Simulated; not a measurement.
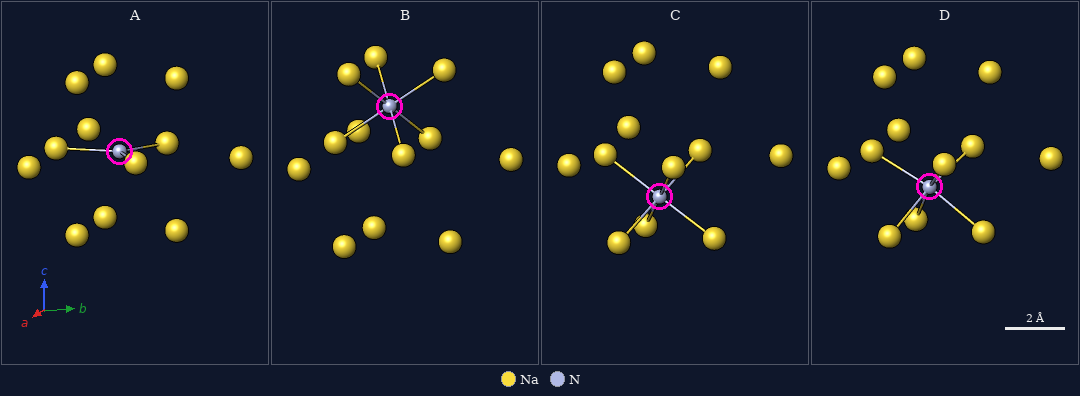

4 geometries from a converged minimum-energy path of a defect cell of composition Na₁₆N (17 atoms in the cell), shuffled. Style: ball-and-stick. Shown: the atoms within 4.6 Å of the middle of the path, slightly off an axis. The moving atom is ringed, with any periodic copies. Bonds to atoms that aren't drawn are left out.

These are results of DFT PBE, scalar-relativistic, plane waves, PAW, not measurements. Run with plane-wave cutoff 420 eV; k-point mesh 4 × 4 × 2; Gaussian smearing 0.1 eV; 5 movable images; climbing image.

One of them is the converged climbing image. Which?

Answer. A. In order along the path, whose images run from 0 to 6: C (image 0, 0.00 eV), D (image 1, +0.13 eV), A (image 3, +1.12 eV), B (image 6, 0.00 eV). The N atom travels furthest, 3.16 Å from end to end, along +c, on a straight line. At the highest image its nearest neighbour (Na) is 2.27 Å away, against 2.37 Å at the start, and the surrounding atoms stand up to 0.33 Å off the mean of their end positions.

Limits of the set-up: the cell has an odd number of electrons but was run without spin polarisation; the periodic images lie only 7.5 Å apart, so the values are limited by the cell's size.

Time and hardware: the PBE path search behind this (17 atoms in its input) took 15 min of wall time on 4 threads of Arm Neoverse V1, with a peak memory of 4.7 GiB. Launch command: `dft run input.yaml --threads 4 --pin off --max-ram 8192MiB --backend cpu --events-out ev --progress --plain --runs-dir out`. The host was shared, and the program was a development build.
